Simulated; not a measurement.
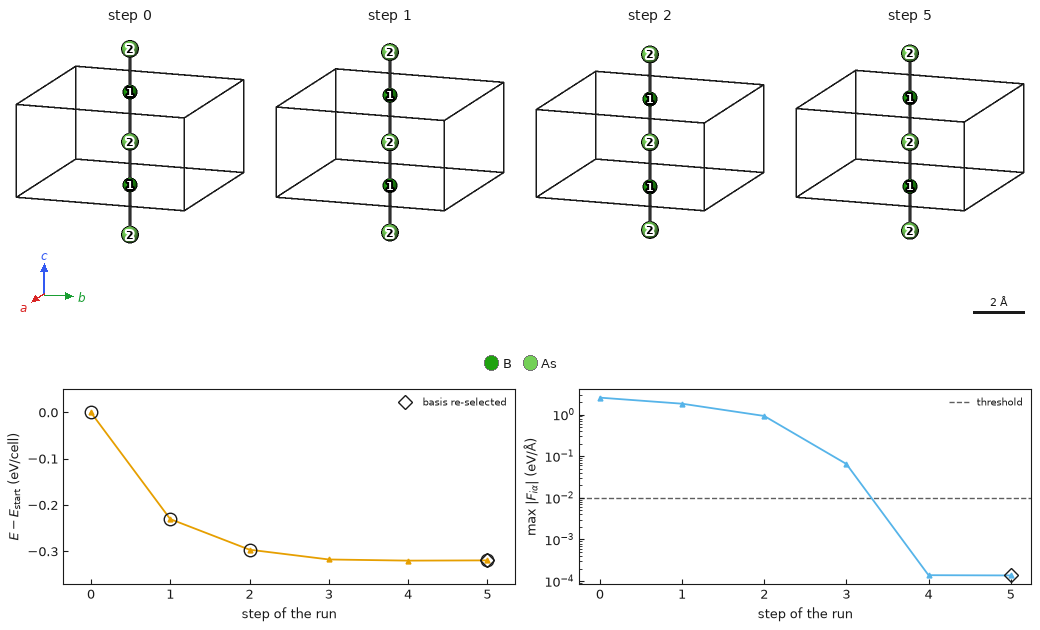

Frames of a relaxation of a wire of composition BAs, marked on the history of the run. The picture is a ball-and-stick view of the cell of the calculation, with the vacuum cut short, seen slightly off an axis.

Case: dimerised chain of atoms.

The calculation used an electronic-structure code, DFT PBE, scalar-relativistic, plane waves, PAW.

Input
```yaml
crystal:
  lattice:
    - [9.0, 0.0, 0.0]
    - [0.0, 9.3, 0.0]
    - [0.0, 0.0, 3.7481060708]
  atoms:
    - { symbol: B, position: [0.5, 0.5, 0.0], spin: 0.5 }
    - { symbol: As, position: [0.5, 0.5, 0.465], spin: 0.5 }
basis:
  ecutwfc: 420
kpoints:
  mp_grid: { grid: [1, 1, 17] }
hamiltonian:
  xc: pbe
scf:
  occupations: { method: gaussian, width: 0.05 }
output:
  forces: true
  stress: true
  eigenvalues: true
  populations: true
  write_density: true
  write_potential: true
  elf: true
  volumetric_format: npy
magnetization:
  spin_polarized: true
relax:
  adjacent_minimum: "off"
  f_tol: 0.01
  max_steps: 45
  cell: { fix: [a, b, alpha, beta, gamma], stress_tol: 0.03 }
```

Command:
```bash
dft run input.yaml --threads 2 --pin off --max-ram 5120MiB --backend cpu --events-out ev --progress --plain --runs-dir out
```

Describe the path.

The largest moves relative to the structure's centre, 0.063 Å, are those of B1 and As2. Largest moves by element: B 0.063 Å, As 0.063 Å. Along the periodic axis the drawn cell goes c 3.748 → 3.581 Å (−4.5 %). Among the contacts that change: B1–As2 2.005 → 1.791 Å, B1–As2 (another image) 1.743 → 1.791 Å. The energy falls by 0.319 eV per cell of the calculation in 4 accepted moves (5 points after the start). Largest force component: 2.5 eV/Å at the start, 0.00014 eV/Å at the end. At 1 point the geometry stayed and the basis and grid were re-selected for the new cell (energy shift of 0.5 meV per cell of the calculation at most each time). The program noted that the starting moments weren't kept. The run took 42 s on 2 threads of Arm Neoverse V2, on a shared host, peak memory 0.51 GiB. Energy changes below include the shifts from bases selected anew. From step 0 to 1: B and As atoms move most (0.03 Å), energy −0.230 eV per cell of the calculation. From step 1 to 2: B and As atoms move most (0.05 Å), energy −66.1 meV per cell of the calculation. From step 2 to 5: energy −23.1 meV per cell of the calculation.
